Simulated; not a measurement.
**Geometry relaxation, with input and output: Zr$_{8}$Si$_{9}$O$_{31}$ (charge −2) (part 3 of 3)**

Continued. System: Zr$_{8}$Si$_{9}$O$_{31}$ (defect cell, 48 atoms in the cell, total charge −2). Method: DFT PBE, scalar-relativistic, plane waves, PAW, no spin polarisation; cutoff 420 eV, 2×2×2 k-mesh, Gaussian smearing of 0.01 eV. The structure derives from a Materials Project entry. It belongs to a series of runs on one base structure; here: Si on a O site (h), charge -2, atoms relaxed at the host's cell.

Output, continued:
```
--- Relaxed structure (6 steps of the walk, 6 accepted, 0 SCFs on fresh bases) ---
  F+E_penalty+E_count = -56822.91865147 eV   max|allowed force component| = 1.356e-2 eV/Å
  atoms:
    - { symbol: Zr, position: [0.5069245507454783, 0.7523550439168263, 0.25235504391682634] }
    - { symbol: Zr, position: [-0.004050675513049307, 0.4972250774315633, 0.494868920655781] }
    - { symbol: Zr, position: [0.49838954114167994, 0.2526762979734829, 0.7526762979734829] }
    - { symbol: Zr, position: [-0.004050675513049307, -0.0051310793442189825, -0.002774922568436691] }
    - { symbol: Zr, position: [0.5016329654727615, 0.37574191418112146, 0.3794015107266061] }
    - { symbol: Zr, position: [0.005378629734638098, 0.12227770815655808, 0.622277708156558] }
    - { symbol: Zr, position: [0.5016329654727615, 0.8794015107266061, 0.8757419141811214] }
    - { symbol: Zr, position: [-0.03777771142377909, 0.5963370613043718, 0.09633706130437186] }
    - { symbol: Si, position: [0.5483582423966397, 0.03997261345224972, 0.5399726134522496] }
    - { symbol: Si, position: [-0.002473801465254824, 0.7483248462914591, 0.7454814634986915] }
    - { symbol: Si, position: [0.48513598074251724, 0.494658005145772, -0.005341994854227912] }
    - { symbol: Si, position: [-0.002473801465254824, 0.24548146349869143, 0.2483248462914591] }
    - { symbol: Si, position: [1.0010872050847135, 0.8690246664004364, 0.36902466640043646] }
    - { symbol: Si, position: [0.49606354981470124, 0.6282213227199165, 0.6195003995189456] }
    - { symbol: Si, position: [1.0069062090855612, 0.37384721404743787, 0.8738472140474378] }
    - { symbol: Si, position: [0.49606354981470124, 0.11950039951894562, 0.12822132271991646] }
    - { symbol: Si, position: [0.29732467036372673, 0.8178900991395917, 0.31789009913959165] }
    - { symbol: O, position: [0.8171516070040035, 0.566194773634991, 0.5655803251837899] }
    - { symbol: O, position: [0.3067624983231869, 0.3132228866168067, 0.8132228866168065] }
    - { symbol: O, position: [0.8171516070040035, 0.06558032518378976, 0.06619477363499104] }
    - { symbol: O, position: [-0.03414146361403713, 0.6742024414068416, 0.36662653996501404] }
    - { symbol: O, position: [0.4883301997797142, 0.4443785703284721, 0.6281795286684841] }
    - { symbol: O, position: [0.00640238068186455, 0.19277071261815393, 0.8807877336378173] }
    - { symbol: O, position: [0.5179907393991166, 0.9488042898400841, 0.12496586744982541] }
    - { symbol: O, position: [-0.03414146361403713, 0.8666265399650139, 0.17420244140684188] }
    - { symbol: O, position: [0.5179907393991166, 0.6249658674498253, 0.4488042898400842] }
    - { symbol: O, position: [0.00640238068186455, 0.38078773363781726, 0.6927707126181538] }
    - { symbol: O, position: [0.4883301997797142, 0.12817952866848428, 0.944378570328472] }
    - { symbol: O, position: [0.18432272815349243, 0.2511786442942006, 0.25383288425795436] }
    - { symbol: O, position: [0.7189466347427255, 0.027726048334246786, 0.5277260483342467] }
    - { symbol: O, position: [0.18432272815349243, 0.7538328842579544, 0.7511786442942007] }
    - { symbol: O, position: [0.6632458527476803, 0.4917171834217714, -0.008282816578228588] }
    - { symbol: O, position: [0.5472880552875496, 0.22358801376782111, 0.5362793902929176] }
    - { symbol: O, position: [0.0056745878587616955, 0.9332858977563017, 0.7479853182167463] }
    - { symbol: O, position: [0.49187113283631806, 0.6761964808613916, 0.9862922311818934] }
    - { symbol: O, position: [-0.02213632330649071, 0.41539266933971075, 0.23856380383678602] }
    - { symbol: O, position: [0.1936808875652493, 0.05142819530779977, 0.5514281953077997] }
    - { symbol: O, position: [0.6790135883408769, 0.8103469738086293, 0.8001646441015491] }
    - { symbol: O, position: [0.18928586259797595, 0.5510298075050357, 0.051029807505035885] }
    - { symbol: O, position: [0.6790135883408769, 0.3001646441015492, 0.3103469738086294] }
    - { symbol: O, position: [0.8285765060582034, 0.8810933824215066, 0.3810933824215066] }
    - { symbol: O, position: [0.31146454704663223, 0.6284870263273852, 0.613482197809812] }
    - { symbol: O, position: [0.8189668044398799, 0.36841137324544815, 0.8684113732454481] }
    - { symbol: O, position: [0.31146454704663223, 0.113482197809812, 0.12848702632738518] }
    - { symbol: O, position: [0.0056745878587616955, 0.2479853182167465, 0.4332858977563019] }
    - { symbol: O, position: [0.5472880552875496, 1.0362793902929175, 0.723588013767821] }
    - { symbol: O, position: [-0.02213632330649071, 0.7385638038367859, 0.9153926693397106] }
    - { symbol: O, position: [0.49187113283631806, 0.48629223118189313, 0.17619648086139136] }
```

Trajectory as extended XYZ (Å, eV, eV/Å), 2 of the 6 frames kept, from step=1 to step=6:
```
48
Lattice="0.0000 6.6775 -6.0235 -6.6775 0.0000 6.0235 6.6775 0.0000 6.0235" Properties=species:S:1:pos:R:3:forces:R:3 step=1 energy=-56822.66689
Zr   -3.3388    3.4259    2.9205    0.0000  -0.7382   1.3279
Zr   -0.0112   -0.0192    6.0104   -0.2819   0.1190  -0.1449
Zr    3.3388    3.3042    3.0476    0.0000   0.1746  -0.1713
Zr    0.0112   -0.0192   -0.0131    0.2819   0.1190  -0.1449
Zr    0.0184    3.3483    1.5334    0.1029   0.0228   0.0294
Zr    3.3388    0.0266    4.4594    0.0000  -0.4074   0.0119
Zr   -0.0184    3.3483    7.5569   -0.1029   0.0228   0.0294
Zr   -3.3388   -0.3091    4.3892    0.0000   1.8380   0.3768
Si    3.3388    3.6725    0.2031    0.0000  -1.1363  -1.0448
Si   -0.0145   -0.0064    9.0192    0.2273  -0.0631   0.2059
Si   -3.3388    3.2151    0.0173    0.0000   0.1384   0.0026
Si    0.0145   -0.0064    2.9957   -0.2273  -0.0631   0.2059
Si   -3.3388    6.6921    1.4230    0.0000   0.1368  -0.3167
Si   -0.0492    3.3245    4.5329   -0.5126  -0.1256  -0.0181
Si    3.3388    6.7202    1.4587    0.0000   0.0967   0.3050
Si    0.0492    3.3245   -1.4906    0.5126  -0.1256  -0.0181
Si   -3.3388    1.9923    5.0111    0.0000   0.0568  -0.2251
O    -0.0228    5.4502    1.9163    0.0121   0.0855  -0.0229
O     3.3388    2.0357    4.9273    0.0000   0.0030   0.0719
O     0.0228    5.4502   -4.1072   -0.0121   0.0855  -0.0229
O    -2.0653   -0.1923    6.4534    0.2067  -0.1892   0.2313
O     1.2215    3.2727    3.5091   -0.0086  -0.0393   0.0757
O     4.5914    0.0352    6.4326   -0.0029   0.0052   0.0104
O    -5.4668    3.4130    3.3845   -0.5740   0.2330  -0.3553
O    -4.6122   -0.1923    6.4534   -0.2067  -0.1892   0.2313
O    -1.2107    3.4130    3.3845    0.5740   0.2330  -0.3553
O     2.0861    0.0352    6.4326    0.0029   0.0052   0.0104
O     5.4560    3.2727    3.5091    0.0086  -0.0393   0.0757
O     0.0167    1.2306    1.9255    0.0309  -0.0576   0.0397
O     3.3388    4.7775   -0.9945    0.0000   0.6771  -0.1239
O    -0.0167    1.2306    7.9489   -0.0309  -0.0576   0.0397
O    -3.3388    4.4101   -1.0806    0.0000  -0.4126   0.1891
O     2.0807    3.6335    1.2635   -0.1576   0.1465   0.4455
O    -1.2293    0.0463   10.1061   -0.0057   0.0092  -0.0547
O     2.0780    3.2722    7.0542   -0.0347  -0.0316  -0.1501
O    -1.2060   -0.1019    4.0695    0.6054  -0.2107  -0.2098
O     3.3388    1.2936    2.4617    0.0000  -0.0052   0.0762
O    -0.0457    4.5496    5.6117    0.0419  -0.0047   0.0074
O    -3.3388    1.2460    2.5179    0.0000  -0.2066  -0.4514
O     0.0457    4.5496   -0.4117   -0.0419  -0.0047   0.0074
O    -3.3388    5.5394    2.6018    0.0000   0.2336  -0.0285
O    -0.1271    2.0977    5.6146    0.2901  -0.1078   0.0609
O     3.3388    5.4453    2.5139    0.0000  -0.0317  -0.3013
O     0.1271    2.0977   -0.4089   -0.2901  -0.1078   0.0609
O     1.2293    0.0463    4.0827    0.0057   0.0092  -0.0547
O    -2.0807    3.6335    7.2870    0.1576   0.1465   0.4455
O     1.2060   -0.1019   10.0930   -0.6054  -0.2107  -0.2098
O    -2.0780    3.2722    1.0308    0.0347  -0.0316  -0.1501
48
Lattice="0.0000 6.6775 -6.0235 -6.6775 0.0000 6.0235 6.6775 0.0000 6.0235" Properties=species:S:1:pos:R:3:forces:R:3 step=6 energy=-56822.91865
Zr   -3.3388    3.3850    2.9984    0.0000  -0.0034   0.0014
Zr   -0.0157   -0.0270    6.0003   -0.0001  -0.0029  -0.0028
Zr    3.3388    3.3280    3.0537    0.0000  -0.0096   0.0105
Zr    0.0157   -0.0270   -0.0232    0.0001  -0.0029  -0.0028
Zr    0.0244    3.3497    1.5270   -0.0037   0.0006   0.0021
Zr    3.3388    0.0359    4.4524    0.0000   0.0136  -0.0061
Zr   -0.0244    3.3497    7.5505    0.0037   0.0006   0.0021
Zr   -3.3388   -0.2523    4.3999    0.0000   0.0112   0.0077
Si    3.3388    3.6617    0.1903    0.0000   0.0059  -0.0101
Si   -0.0190   -0.0165    9.0128   -0.0032  -0.0075   0.0039
Si   -3.3388    3.2395    0.0252    0.0000   0.0001  -0.0083
Si    0.0190   -0.0165    2.9893    0.0032  -0.0075   0.0039
Si   -3.3388    6.6848    1.4273    0.0000   0.0042  -0.0026
Si   -0.0582    3.3125    4.5276    0.0012   0.0031   0.0002
Si    3.3388    6.7236    1.4504    0.0000   0.0031  -0.0042
Si    0.0582    3.3125   -1.4959   -0.0012   0.0031   0.0002
Si   -3.3388    1.9854    5.0504    0.0000  -0.0008   0.0054
O    -0.0041    5.4565    1.8951   -0.0002  -0.0006  -0.0008
O     3.3388    2.0484    4.9373    0.0000  -0.0012  -0.0009
O     0.0041    5.4565   -4.1283    0.0002  -0.0006  -0.0008
O    -2.0538   -0.2280    6.4751    0.0015  -0.0020  -0.0021
O     1.2273    3.2608    3.5191   -0.0025   0.0007  -0.0019
O     4.5942    0.0428    6.4280    0.0001  -0.0033   0.0019
O    -5.5012    3.4589    3.3477   -0.0034  -0.0033  -0.0048
O    -4.6237   -0.2280    6.4751   -0.0015  -0.0020  -0.0021
O    -1.1763    3.4589    3.3477    0.0034  -0.0033  -0.0048
O     2.0833    0.0428    6.4280   -0.0001  -0.0033   0.0019
O     5.4502    3.2608    3.5191    0.0025   0.0007  -0.0019
O     0.0177    1.2308    1.9317    0.0000   0.0030  -0.0001
O     3.3388    4.8008   -0.9848    0.0000  -0.0092   0.0078
O    -0.0177    1.2308    7.9551    0.0000   0.0030  -0.0001
O    -3.3388    4.4288   -1.0831    0.0000   0.0061  -0.0013
O     2.0880    3.6545    1.2805    0.0051  -0.0016  -0.0004
O    -1.2373    0.0379   10.0929   -0.0003   0.0016   0.0015
O     2.0707    3.2845    7.0512   -0.0029   0.0012   0.0012
O    -1.1808   -0.1478    4.0724   -0.0007   0.0008  -0.0014
O     3.3388    1.2933    2.4647    0.0000   0.0032   0.0022
O    -0.0680    4.5341    5.6109    0.0008  -0.0001   0.0025
O    -3.3388    1.2640    2.4863    0.0000  -0.0079   0.0010
O     0.0680    4.5341   -0.4126   -0.0008  -0.0001   0.0025
O    -3.3388    5.5328    2.6118    0.0000  -0.0007  -0.0010
O    -0.1002    2.0798    5.6049    0.0002   0.0037   0.0014
O     3.3388    5.4687    2.5169    0.0000  -0.0014  -0.0022
O     0.1002    2.0798   -0.4186   -0.0002   0.0037   0.0014
O     1.2373    0.0379    4.0694    0.0003   0.0016   0.0015
O    -2.0880    3.6545    7.3039   -0.0051  -0.0016  -0.0004
O     1.1808   -0.1478   10.0959    0.0007   0.0008  -0.0014
O    -2.0707    3.2845    1.0277    0.0029   0.0012   0.0012
```

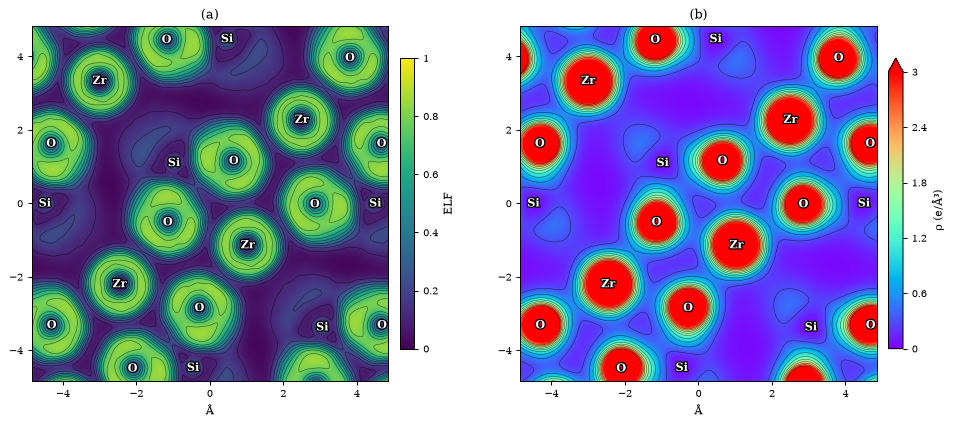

Figure 1. (a) ELF; (b) valence electron density on the (011̄) plane of the calculation cell. The section cuts through Zr, Si and O sites. Si–O (1.63 Å): ρ is about 1.2 e/Å³ halfway; the ELF peaks at about 0.85 between the atoms (a shared but strongly polarised pair). Zr–O (2.14 Å): the density is about 0.59 e/Å³ at the midpoint; the ELF peaks at about 0.85 in the valence shell of O, 0.6 Å from its nucleus, and drops to about 0.20 between the two atoms. Away from the nuclei the density in this plane falls to 0.04 e/Å³ at its lowest. The strong features right at Zr lie inside the PAW spheres (semicore, d or f shells) and say nothing about bonding. Core electrons are frozen (PAW), so the fields are smoothed inside the atomic spheres.

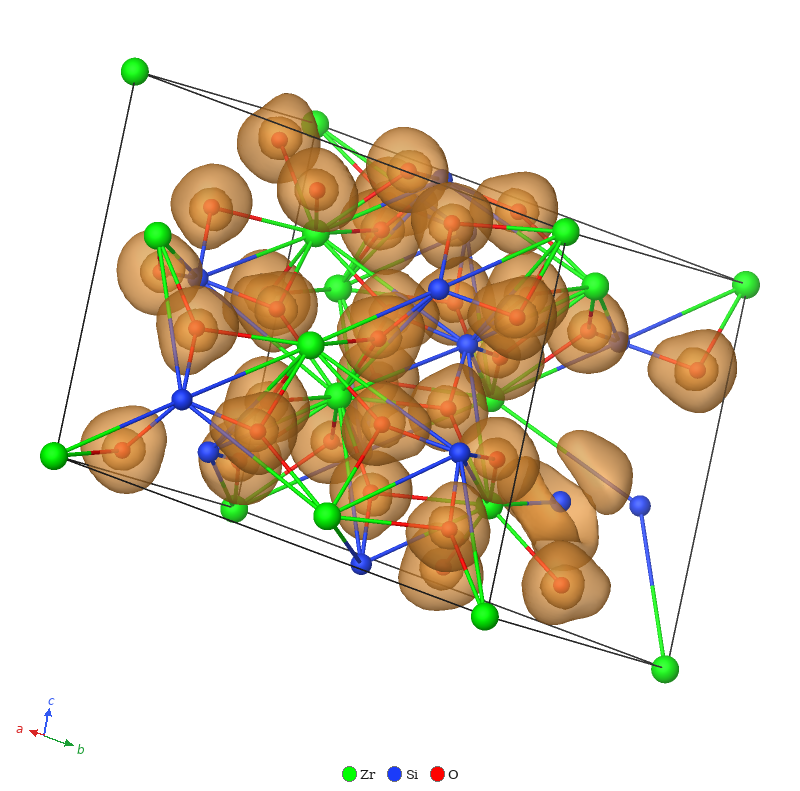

Figure 2. Isosurface of the electron localisation function at 0.75 (orange), seen at an oblique angle. Core shells and regions of very low density are left out. Sticks mark near contacts. The outline is the calculation cell. Profiles from the grid: Si–O (1.60 Å): the ELF peaks at about 0.85 between the atoms, which marks a polar covalent bond. Zr–O (2.00 Å): the ELF peaks at about 0.85 in the valence shell of O, 0.6 Å from its nucleus, and drops to about 0.25 between the two atoms.

Summary:

- outcome: converged
- electrons treated: 320
- free energy: −56822.9187 eV
- Fermi energy: 11.932 eV
- gap on the k-point mesh: 0.98 eV
- final volume: 537.16 Å³
- largest force (length of the vector) at the end: 0.015 eV/Å
- wall time: 2.2 min (CPU time 8.8 min)
- peak memory: 1.9 GiB

The cell is charged and computed with a neutralising background, so its energy and pressure depend on the cell and aren't those of a real crystal.

Hardware used: 4 threads of Arm Neoverse V1. The machine was shared, and the program was a development build.
